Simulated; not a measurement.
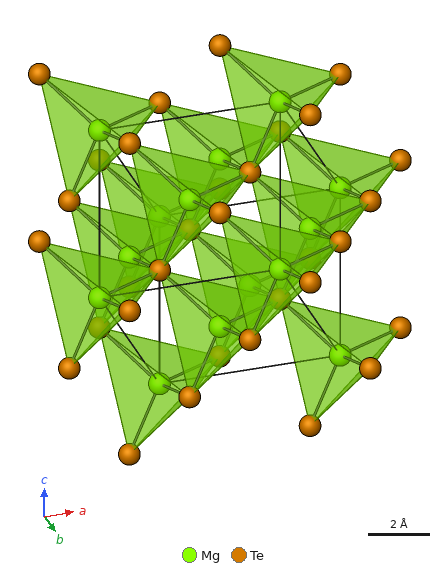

Starting structure of crystalline MgTe (a generated structure, set up in F-43m). Style: polyhedral. Shown: the conventional cell (4 times the calculation's cell), from a free direction. Lengths and directions refer to the drawn axes.

Case: Be → Mg on all its sites, cell and atoms relaxed.

These are results of DFT PBEsol, scalar-relativistic, plane waves, PAW, not measurements.

Input
```yaml
crystal:
  lattice:
    - [0.0, 3.1529581859, 3.1529581859]
    - [3.1529581859, 0.0, 3.1529581859]
    - [3.1529581859, 3.1529581859, 0.0]
  atoms:
    - { symbol: Mg, position: [0.0, 0.0, 0.0] }
    - { symbol: Te, position: [0.75, 0.75, 0.75] }
basis:
  ecutwfc: 420
kpoints:
  mp_grid: { grid: [6, 6, 6] }
hamiltonian:
  xc: pbesol
scf:
  occupations: { method: gaussian, width: 0.02 }
output:
  forces: true
  stress: true
  eigenvalues: true
relax:
  adjacent_minimum: "off"
  f_tol: 0.01
  max_steps: 60
  cell: { stress_tol: 0.1 }
```

Command:
```bash
dft run input.yaml --threads 1 --pin off --max-ram 2560MiB --backend cpu --events-out ev --progress --plain --runs-dir out
```

> What does the optimiser find from here?

No atom moves by more than 0.005 Å relative to the cell. The volume changes by +6.7 %, with a = b = c 6.306 → 6.444 Å (+2.2 %). Near-neighbour distances that change, for instance: Mg1–Te2 2.731 → 2.790 Å. The space group stays F-43m (No. 216). After 2 accepted moves (3 points after the start) the energy has fallen by 15.5 meV per atom. All forces vanish by symmetry, so only the cell relaxes. Pressure: 2.59 GPa at the start and −0.09 GPa at the end. At 1 point the geometry stayed and the basis and grid were re-selected for the new cell (energy shift of 0.2 meV per atom at most each time).

Step by step:

| step | E − E(0), meV/atom | pressure, GPa | volume, Å³/atom | note |
| --- | --- | --- | --- | --- |
| 0 | 0.00 | 2.59 | 31.344 |  |
| 1 | -13.05 | -0.85 | 34.206 |  |
| 2 | -15.33 | -0.08 | 33.454 |  |
| 3 | -15.51 | -0.09 | 33.454 | same geometry, new basis |

After the run, drawn alike:

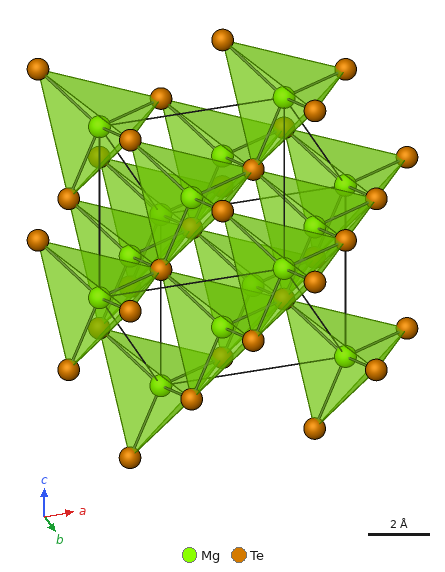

Run time: the PBEsol cell relaxation behind this (2 atoms in its input) took 6.3 s on one thread of Intel Xeon 6975P-C (Granite Rapids), with a peak memory of 0.39 GiB. The host was shared, so the time is rough. The program was a development build.
